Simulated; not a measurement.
WC: several calculations on one system

### Relaxation

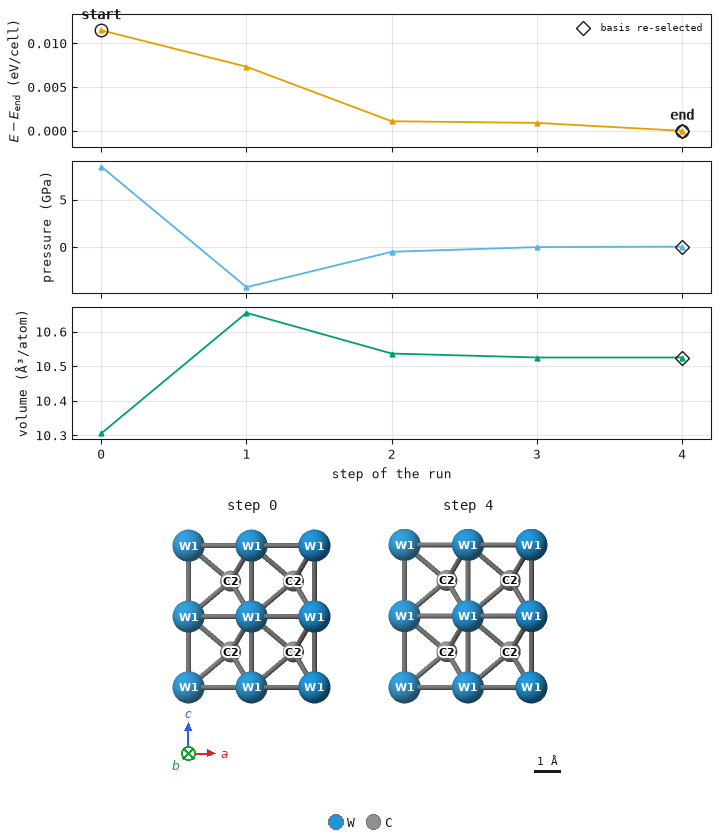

First and last geometry of a relaxation of crystalline WC (set up in P-6m2) (coarse preliminary run), with the history of the run. The picture is a ball-and-stick view of the cell of the calculation, repeated 2 × 1 × 2 with one cell outlined, seen along the b axis.

Level of theory: DFT PBE, scalar-relativistic, plane waves, PAW.

Input file:
```yaml
crystal:
  lattice:
    - [2.900501436, 0.0, 0.0]
    - [-1.450250718, 2.5119079273, 0.0]
    - [0.0, 0.0, 2.829]
  atoms:
    - { symbol: W, position: [0.0, 0.0, 0.0] }
    - { symbol: C, position: [0.6666666667, 0.3333333333, 0.5] }
basis:
  ecutwfc: 420
kpoints:
  mp_grid: { grid: [6, 6, 8] }
hamiltonian:
  xc: pbe
scf:
  occupations: { method: gaussian, width: 0.1 }
output:
  forces: true
  stress: true
  eigenvalues: true
relax:
  adjacent_minimum: "off"
  f_tol: 0.05
  max_steps: 80
  cell: { stress_tol: 0.5 }
```

Command:
```bash
dft run input.yaml --threads 1 --pin off --max-ram 2560MiB --backend cpu --events-out ev --progress --plain --runs-dir out
```

Question: Did the run converge, and what did it change?

Answer: It converged. Over 3 accepted moves (4 points after the start) the energy falls by 11.5 meV per cell of the calculation. All forces vanish by symmetry, so only the cell relaxes. The pressure goes from 8.50 to 0.05 GPa. The SCF was repeated once at an unchanged geometry on a basis and grid sized afresh for the cell, which shifted the energy by 0.9 meV per cell of the calculation at most. The atoms keep their places relative to the cell (all moves are under 0.005 Å). The volume changes by +2.1 %, with a = b 2.901 → 2.923 Å (+0.8 %), c 2.829 → 2.846 Å (+0.6 %). Among the contacts that change: W1–W1 2.901 → 2.923 Å, W1–W1 (another image) 2.829 → 2.846 Å, W1–C2 2.192 → 2.207 Å. The space group stays P-6m2 (No. 187). The run took 4.8 s on 1 thread of Intel(R) Xeon(R) Platinum 8488C (Sapphire Rapids) (shared host), peak memory 0.35 GiB.

### Relaxation

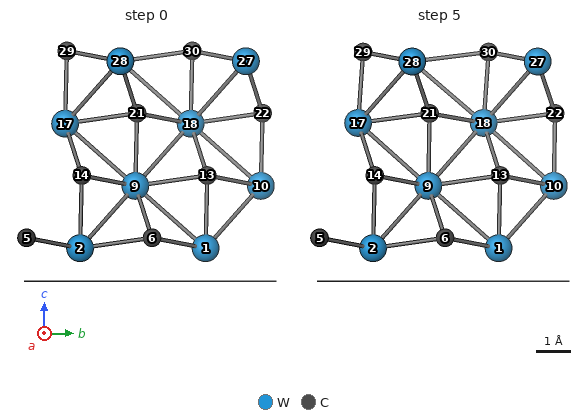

The structure of a slab of composition WC (cut from the P-6m2 phase) before (left) and after (right) a constrained relaxation, at one scale.

Style: ball-and-stick. Shown: the cell of the calculation, outlined in the plane, without the vacuum, along the a axis.

Case: clean slab, lower half held. The slab is the (1 0 1) face of WC. 16 atoms are held fixed.

The calculation used an electronic-structure code, DFT PBE+D3(BJ), scalar-relativistic, plane waves, PAW. Settings: plane-wave cutoff 420 eV; k-point mesh 6 × 4 × 1; occupations gaussian; smearing width 0.1 eV; no spin polarisation; dipole correction; atoms relaxed in a fixed cell; force threshold 0.03 eV/Å; at most 70 steps.

What changed between the two?

Answer. The largest moves, 0.10 Å, are those of C atoms. By element the largest moves are C 0.10 Å, W 0.04 Å. The cell doesn't change. Some distances before and after: C–W 2.194 → 2.325 Å, C–W 2.194 → 2.092 Å, C–W 2.194 → 2.145 Å, W–W 2.902 → 2.863 Å. Bond angles that change, for instance: W–C–W 82.8° → 87.8°, W–C–W 82.8° → 85.0°. The energy falls by 0.413 eV per cell of the calculation in 4 accepted moves (5 points after the start). Largest force component left free by the constraints: 1 eV/Å at the start, 0.015 eV/Å at the end. 1 step only repeated the SCF at the same geometry.

### Scan

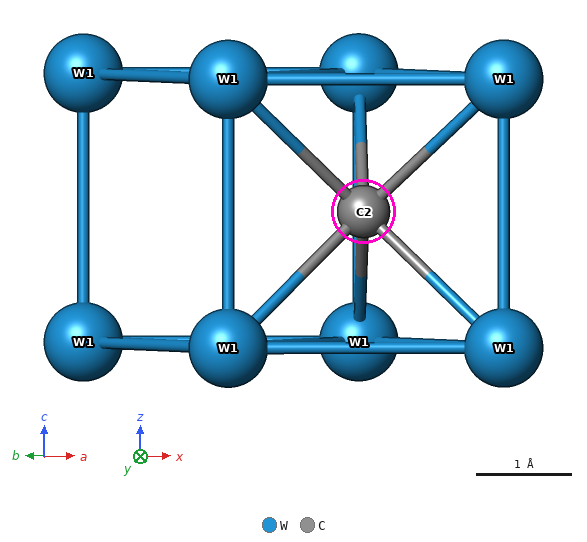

A crystal of WC (P-6m2): C2 (one in each cell of 2 atoms) is moved over the plane of the Cartesian directions x and z, all else fixed. The picture shows the reference cell. The ringed atoms are those of the scanned coordinate. The picture is a ball-and-stick view of the cell of the calculation, seen nearly along the normal of the scanned plane.

Theory: DFT PBE, scalar-relativistic, plane waves, PAW. Set-up: plane-wave cutoff 420 eV; k-point mesh 18 × 18 × 16; occupations gaussian; smearing width 0.15 eV; no spin polarisation. Energies (free energies at the smearing named) are counted from the cell as listed in its source, which wasn't relaxed.

```xyz
2
Lattice="2.9005 0.0000 0.0000 -1.4503 2.5119 0.0000 0.0000 0.0000 2.8290" Properties=species:S:1:pos:R:3 pbc="T T T"
W     0.0000    0.0000    0.0000
C     1.4503    0.8373    1.4145
```

Predict the energy profile on a grid with rows −0.30, −0.15, 0.00, 0.15, 0.30 and columns −0.30, −0.15, 0.00, 0.15, 0.30 (displacement along x (Å); displacement along z (Å)).

Rows: displacement along x (Å); columns: displacement along z (Å); values in meV/cell.

```
       −0.30  −0.15  0.00  0.15  0.30
−0.30   1600    916   699   916  1600
−0.15    936    360   180   360   936
 0.00    712    168     0   168   712
 0.15    936    360   180   360   936
 0.30   1600    916   699   916  1600
```

In pairs of (displacement along x (Å); displacement along z (Å)): the lowest computed point lies at (0.00, 0.00) (0 meV/cell), the highest at (−0.30, −0.30), (−0.30, 0.30), (0.30, 0.30), (0.30, −0.30) (1600 meV/cell).  Over the ranges scanned the energy rises by about as much along both axes.

As a map, interpolated between the computed points (dots):

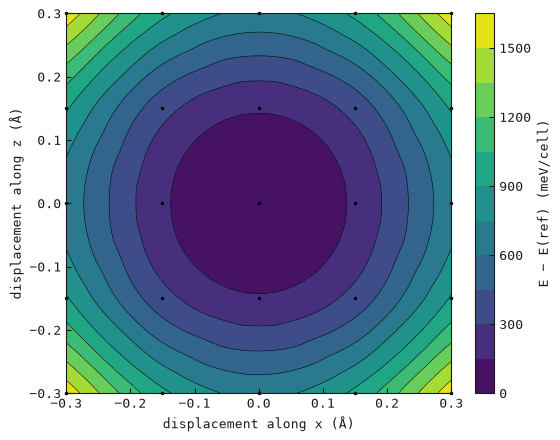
